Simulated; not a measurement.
**Run report: AlGaN2, single-point calculation**

AlGaN2 (Pm, 4 atoms in the cell), computed with DFT r2SCAN, scalar-relativistic, plane waves, PAW, no spin polarisation.

The structure derives from a Materials Project entry. It belongs to a series of runs on one base structure; here: all Al atoms moved -0.200 Å, as atom 1 towards its neighbour atom 3 (N) at 1.891 A. Figures and captions count atoms from 1; the log counts them from 0 in places.

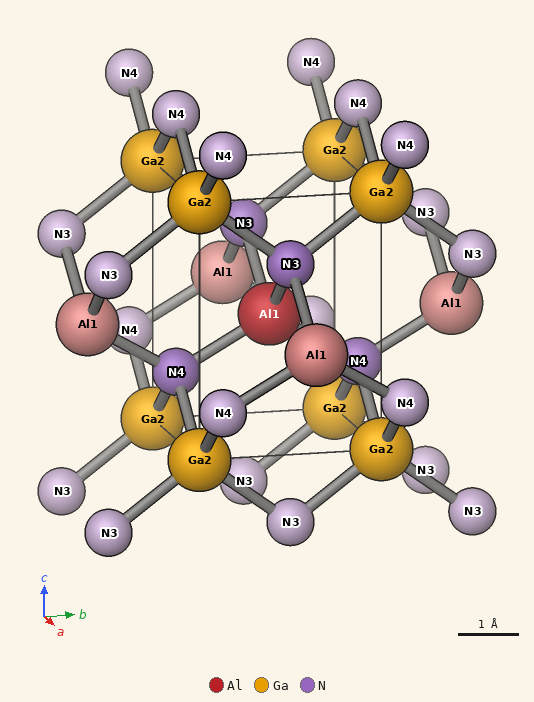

The input geometry (ball-and-stick view of the cell of the calculation, set on other vectors, seen slightly off an axis; neighbours outside the cell are drawn fainter; atoms are numbered from 1 in the order of the input). Near neighbours in the crystal (not all of them lie inside the picture): Al has 4 N at 1.83 to 2.09 Å; Ga has 4 N at 1.95 Å; N has 2 Al at 1.83 to 2.09 Å and 2 Ga at 1.95 Å.

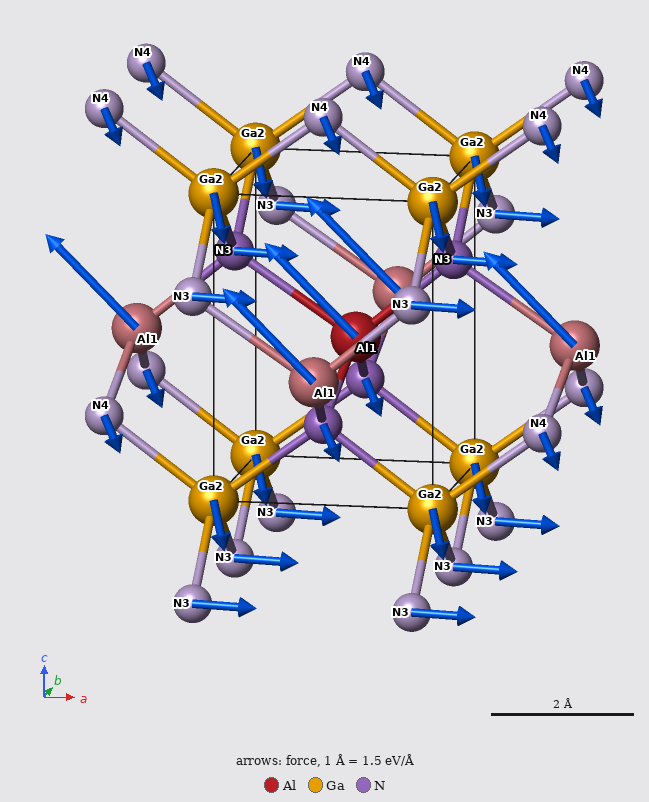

Forces on the atoms as blue arrows (ball-and-stick view of the cell of the calculation, set on other vectors, seen slightly off an axis; neighbours outside the cell are drawn fainter; atoms are numbered from 1 in the order of the input). The largest act on Al1 (2.77 eV/Å); N3 (1.38 eV/Å); Ga2 (1.12 eV/Å); N4 (0.88 eV/Å). The geometry is not a stationary point of this energy.

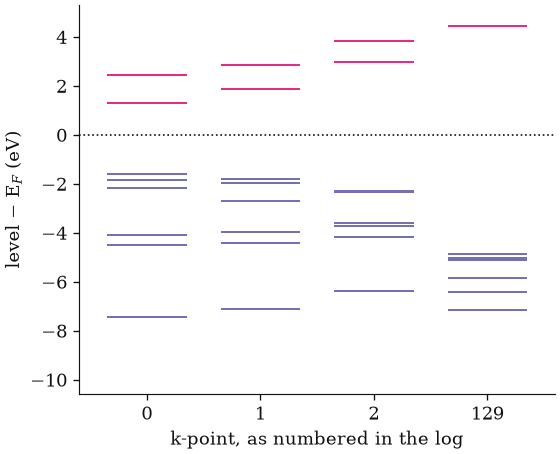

Kohn–Sham levels near the Fermi level (dotted) at the few k-points that the log prints; levels within 0.02 eV of each other stand side by side. Among these points the highest filled and lowest empty levels are 2.89 eV apart, which is the gap on the mesh.

The input that produced these results follows, with the program's output.

**Input file**
```yaml
crystal:
  lattice:
    - [3.1408770487, 0.0, 0.0]
    - [0.0, 3.1408770487, 0.0]
    - [0.0, 0.0, 4.42383794]
  atoms:
    - { symbol: Al, position: [0.5, 0.5528716736, 0.4748050815] }
    - { symbol: Ga, position: [0.0, 0.0, 0.0] }
    - { symbol: "N", position: [0.5, 0.0, 0.73826481] }
    - { symbol: "N", position: [0.0, 0.5, 0.26173519] }
basis:
  ecutwfc: 500
kpoints:
  mp_grid: { grid: [8, 8, 6] }
hamiltonian:
  xc: r2scan
scf:
  occupations: { method: cold, width: 0.2 }
output:
  forces: true
  stress: true
  eigenvalues: true
```

Launch command:
```bash
dft run input.yaml --threads 1 --pin off --max-ram 2560MiB --backend cpu --events-out ev --progress --plain --runs-dir out
```

**Log**
```
Engine: dft, x86_64-unknown-linux-gnu
Pseudopotentials: kind: paw
Pseudopotential: Al, paw, valence charge 3, recommended cutoff 500 eV (meta_gga), Al.paw
Pseudopotential: Ga, paw, valence charge 13, recommended cutoff 500 eV (meta_gga), Ga.paw
Pseudopotential: N, paw, valence charge 5, recommended cutoff 500 eV (meta_gga), N.paw
Functional definition: r2SCAN
  parameter k0 = 0.174
  parameter k1 = 0.065
  parameter a1 = 4.9479
  exchange = r2scan_x(k0 = k0, k1 = k1, a1 = a1)
  correlation = r2scan_c
Crystal: 4 atoms, lattice volume = 43.642 Å³
Basis set: ecut = 500 eV, 1093 PW (Γ), exchange–correlation on 96×96×144 points (64 copies of the dense FFT grid, shifted against one another)
Bands: 17, of which v1, the nominal top of the filled ones, is band 13 counted from 1 (12 counted from 0)
Symmetry: 2 space group operations
Space group: Pm (ITA 6), of the structure as read, at distance tolerance 3.5e-5 Å
k-points: 130 of 384 (time reversal used)
Non-local potential: Al, projectors of the file, l = 0: 2, l = 1: 2, l = 2: 1
Non-local potential: Ga, projectors of the file, l = 0: 2, l = 1: 2, l = 2: 3, l = 3: 1
Non-local potential: N, projectors of the file, l = 0: 2, l = 1: 2, l = 2: 1
PAW form: soft (Blöchl's): semilocal exchange-correlation on the pseudo side does not see the compensation charge
PAW frozen core: Al, regenerated for the run's functional (the file was generated under x = pbe(κ = 0.804, μ = 0.2195149727645171), c = pbe(β = 0.06672455060314922))
PAW frozen core: Ga, regenerated for the run's functional (the file was generated under x = pbe(κ = 0.804, μ = 0.2195149727645171), c = pbe(β = 0.06672455060314922))
PAW frozen core: N, regenerated for the run's functional (the file was generated under x = pbe(κ = 0.804, μ = 0.2195149727645171), c = pbe(β = 0.06672455060314922))
PAW one-centre angular grid: Al, 302 points (default); XC on 160 Gauss nodes
PAW one-centre angular grid: Ga, 590 points (default); XC on 160 Gauss nodes
PAW one-centre angular grid: N, 302 points (default); XC on 160 Gauss nodes
Initial density: superposition of atomic densities (neutral atoms: chi_scale 0, normalization atom), corrected by the library's trained network
Initial wavefunctions: pseudopotential atomic-orbital guess
Functional: x = r2scan, c = r2scan; τ floored in thin density (d = 2e-4 eV/Å³)
SCF iter   1: F=—  HF=-5104.403564 eV  |F-HF|=—  |Δ(HF+E_count)|=         —  Δρ=9.90e-3  dr2=2.62e-2  dr2_τ=2.54e-1  ethr=1.77e-3  ⟨swp⟩=5.1  Hψ=10793  notcnv=0
preconditioner: auto → none  [insulator: Δε(μ)=2.855 eV  Ē_g=16.701 eV  σ=0.200 eV  W_gap=1.00  n_scr=14 (ndim 8)  ℏωp=28.7 eV  f_vac=0.000  D(μ)=0.00/eV (n_scr^D=0)  ε∞_Penn≈3.9]
SCF iter   2: F=—  HF=-5104.502809 eV  |F-HF|=—  |Δ(HF+E_count)|=   9.92e-2  S|Δr|=    0.00e0  Δρ=4.52e-3  dr2=5.11e-3  dr2_τ=2.63e-4  ethr=1.01e-4  ⟨swp⟩=2.0  Hψ=5459  notcnv=0
SCF iter   3: F=—  HF=-5104.502647 eV  |F-HF|=—  |Δ(HF+E_count)|=   1.62e-4  S|Δr|=    0.00e0  Δρ=2.77e-3  dr2=1.35e-3  dr2_τ=1.00e-4  ethr=1.96e-5  ⟨swp⟩=2.0  Hψ=3598  notcnv=0
SCF iter   4: F=—  HF=-5104.502675 eV  |F-HF|=—  |Δ(HF+E_count)|=   2.79e-5  S|Δr|=    0.00e0  Δρ=8.91e-4  dr2=3.82e-4  dr2_τ=7.72e-5  ethr=5.19e-6  ⟨swp⟩=2.8  Hψ=4000  notcnv=0
SCF iter   5: F=—  HF=-5104.502598 eV  |F-HF|=—  |Δ(HF+E_count)|=   7.68e-5  S|Δr|=    0.00e0  Δρ=2.46e-4  dr2=2.87e-5  dr2_τ=4.76e-6  ethr=1.47e-6  ⟨swp⟩=2.0  Hψ=3459  notcnv=0
SCF iter   6: F=—  HF=-5104.502590 eV  |F-HF|=—  |Δ(HF+E_count)|=   7.89e-6  S|Δr|=    0.00e0  Δρ=7.01e-5  dr2=1.19e-6  dr2_τ=9.80e-8  ethr=1.10e-7  ⟨swp⟩=2.3  Hψ=3165  notcnv=0
SCF iter   7: F=—  HF=-5104.502590 eV  |F-HF|=—  |Δ(HF+E_count)|=   1.51e-7  S|Δr|=    0.00e0  Δρ=3.42e-5  dr2=4.98e-7  dr2_τ=2.90e-8  ethr=4.57e-9  ⟨swp⟩=2.0  Hψ=3636  notcnv=0
SCF iter   8: F=-5104.502590 eV  HF=-5104.502590 eV  |F-HF|=5.77e-9  |Δ(HF+E_count)|=   6.59e-8  S|Δr|=    0.00e0  Δρ=5.71e-6  dr2=1.17e-8  dr2_τ=1.38e-10  ethr=3.85e-10  ⟨swp⟩=3.0  Hψ=8157  notcnv=0
SCF 1 converged in 8 iterations: F = -5104.502590 eV  dr2 = 1.17e-8
  greatest PAW one-centre occupation: 0.995 electrons in one spin orbital (limit 2), on the Ga atom at site 1 (counted from 0), in its partial waves of l = 2
SCF converged after 8 iterations
Stability not checked: this state was not tested for a lower state beside it, because cold or Methfessel-Paxton smearing, or corrected tetrahedra, fill the levels in a way that the test cannot read (fill_not_monotonic; see scf.lower_state_search)
Free energy (F): -5104.502590 eV
Harris-Foulkes:  -5104.502590 eV  (|F-HF|=5.77e-9)
Internal energy: -5104.502590 eV  (E = F + TS)
E sigma→0 (E₀):  -5104.502590 eV
Fermi energy:    9.970898 eV
Step filling:    the computed levels leave a gap of 2.8882 eV = 14.4 smearing widths at the electron count; against every level under it full and every level over it empty, smearing changes F+E_penalty+E_count by -1.78e-27 meV and its σ→0 estimate by -4.86e-24 meV
--- Per-component energies (eV) ---
  E_band       = -13.264436
  E_kinetic    = 407.769239
  E_local      = -2472.462012  (includes V_loc(G=0)·N_el)
  E_nonlocal   = 530.949982
  E_hartree    = 1122.403287
  E_xc         = -220.602921
  E_vxc        = -262.774531  (∫ρ·V_xc dr)
  E_paw        = -2739.789861  (= ΣΔE_a)
  E_vpaw       = -475.812076  (= ΣTr[D̂ρ^β])
  E_aug_tail   = -0.000014  (compensation charges beyond the density's cutoff)
  E_vtau       = 14.260394  (kinetic-family band-sum trace: ∫τ·v_τ [+ j·A + Jᵃ·Aᵃ] dr)
  E_ewald      = -1731.997983
  E_core_change = -0.772307  (= ΣΔE_core)
  E_smearing   = 0.000000  (= −TS)
  E_closure    = -0.000000  (closes the sum)
  Σ components = -5104.502590   (vs F -5104.502590, Δ=0.00e0)
--- Forces (eV/Å), atoms counted from 1 ---
  atom   1  Al     0.00000000    -1.96518762     1.95212142
  atom   2  Ga     0.00000000     0.23423277    -1.09638783
  atom   3  N      0.00000000     1.38229576    -0.04851254
  atom   4  N      0.00000000     0.34867278    -0.80722683
  max |Σ_I F_I| component: 1.37e-5 eV/Å
--- Stress (GPa, compression-positive) ---
        3.487293       0.000000       0.000000
        0.000000       0.130979       3.180827
        0.000000       3.180693       1.298282
  P = ⅓ Tr σ = 1.6389 GPa (16.389 kbar)
--- Band table (eV; the first three rows and the last of 130) ---
  k-point 0: bands = ["-8.2159", "-6.5658", "-5.2862", "-5.2713", "-5.2127", "-5.0606", "-4.1420", "2.5256", "5.4623", "5.8905", "7.8107", "8.1389", "8.3856", "11.2738", "12.3966", "16.4022", "20.2099"]
  k-point 1: bands = ["-8.1068", "-6.6085", "-5.2882", "-5.2732", "-5.2096", "-5.0606", "-4.3543", "2.8410", "5.5629", "6.0181", "7.2813", "7.9856", "8.1557", "11.8341", "12.8328", "16.5573", "19.7408"]
  k-point 2: bands = ["-7.8280", "-6.7506", "-5.2921", "-5.2770", "-5.1977", "-5.0605", "-4.7612", "3.5876", "5.8085", "6.2401", "6.3759", "7.6375", "7.6670", "12.9309", "13.7970", "16.8949", "18.5363"]
  k-point 129: bands = ["-6.8456", "-6.4282", "-5.2616", "-5.1114", "-5.0798", "-4.0269", "-3.7205", "2.8319", "3.5535", "4.1275", "4.8574", "4.9281", "5.1082", "14.4190", "15.4013", "17.6987", "19.6641"]
```

**Key numbers**

```tsv
quantity	value
outcome	converged
space group (tolerance 0.01 Å)	Pm (6)
electrons treated	26
free energy	−5104.5026 eV
Fermi energy	9.971 eV
gap on the k-point mesh	2.89 eV
pressure	1.64 GPa
largest force (length of the vector)	2.770 eV/Å
hardware	1 thread of Intel Xeon @ 2.90GHz (Ice Lake), 32 GiB of memory available, shared host
wall time	31 s
peak memory	0.55 GiB
```
